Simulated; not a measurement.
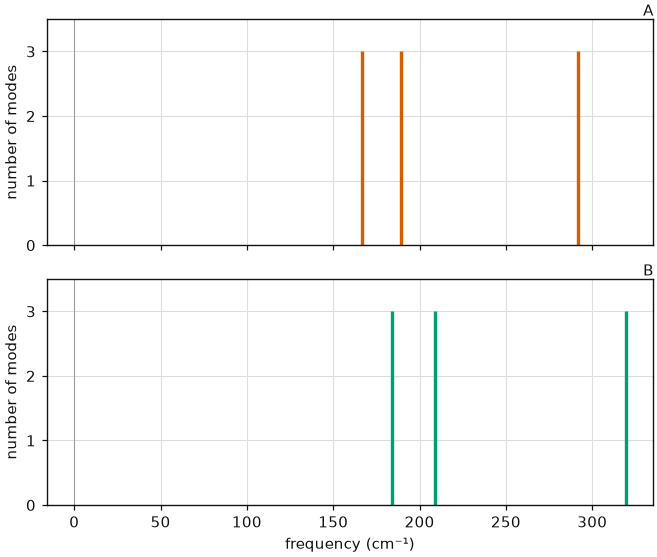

The figure compares two calculations of the zone-centre optical phonon frequencies (the three acoustic modes are left out). The first is for Ni₃Ge, space group Pm-3m (No. 221).

Starting cell:
```
Ni Ge
1.0
     3.46711    0.00000    0.00000
     0.00000    3.46711    0.00000
     0.00000    0.00000    3.46711
Ni Ge
3 1
Direct
  0.50000 0.00000 0.50000
  0.00000 0.50000 0.50000
  0.50000 0.50000 0.00000
  0.00000 0.00000 0.00000
```

Method: harmonic phonon frequencies at the zone centre with atoms at rest in the given cell, without the long-range term of polar modes, the three translations left out, imaginary frequencies are negative; plane waves with PAW datasets, Γ-centred k mesh. Level: LDA, no spin polarisation.

wave cutoff 420 eV; k mesh 12×12×12; occupations Fermi–Dirac; smearing width 0.15 eV; volume relative to the relaxed cell 0.98; phonon method linear response.

In the second, the cell is expanded by 4.1 % in volume, to 10.84 Å³/atom.

Which of A and B is the second calculation, and what did the change do?

Answer. A. The highest mode falls from 319.3 to 291.9 cm⁻¹ (−8.6 %) and the lowest optical mode falls from 183.9 to 166.7 cm⁻¹ (−9.4 %). The shift of the highest mode amounts to a Grüneisen parameter of 2.24.

For both, limits of the calculation: metal sensitive to the k mesh; no spin polarisation, a magnetic state may lie lower.

Time and hardware: two timed runs behind this (LDA phonon) needed 2.2 min of wall time each, on 2 threads of Arm Neoverse V2. Launch command: `dft run input.yaml --threads 2 --pin off --max-ram 6144MiB --backend cpu --events-out ev --progress --plain --runs-dir out`. The hosts were shared, and the program was a development build.
